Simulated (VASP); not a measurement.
BaTiO3: optical-spectrum calculation (part 4 of 4)

Continued. System: BaTiO3 (P4mm, 5 atoms in the cell). Method: Kohn-Sham DFT of a periodic cell, PBE, VASP PAW PBE potentials, recommended, no spin polarisation (VASP 6.6.1); cutoff 520 eV, 7×7×7 k-mesh, Gaussian smearing of 0.02 eV. The structure derives from an entry of the Crystallography Open Database.

Geometry of the input (Å; fractional positions):
```
3.9998  0.0000  0.0000
0.0000  3.9998  0.0000
0.0000  0.0000  4.0180
Ba 0.0000  0.0000  0.0000
Ti 0.5000  0.5000  0.4900
O  0.0000  0.5000  0.5170
O  0.5000  0.0000  0.5170
O  0.5000  0.5000  0.0190
```

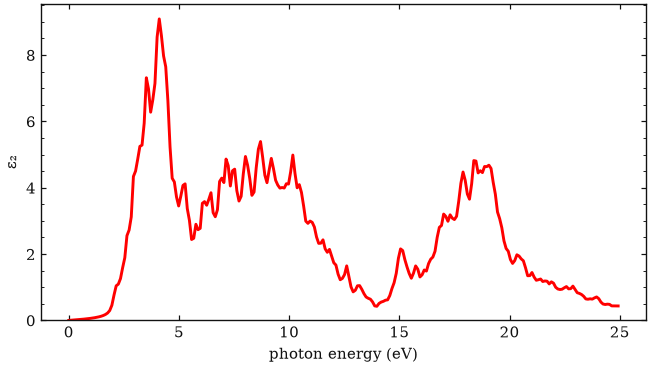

Fig. 1: Imaginary part of the dielectric function (first component that the program prints). The highest peak, 9.1, lies at 4.11 eV.

Key numbers

- outcome: converged
- space group (tolerance 0.01 Å): P4mm (99)
- electrons treated: 40
- free energy: −39.9822 eV
- Fermi energy of the self-consistent step: 3.842 eV
- gap on the k-point mesh: 1.87 eV
- pressure: 4.22 GPa
- largest force (length of the vector): 0.273 eV/Å

Hardware: one MPI rank of Intel Xeon Platinum 8488C (Sapphire Rapids).
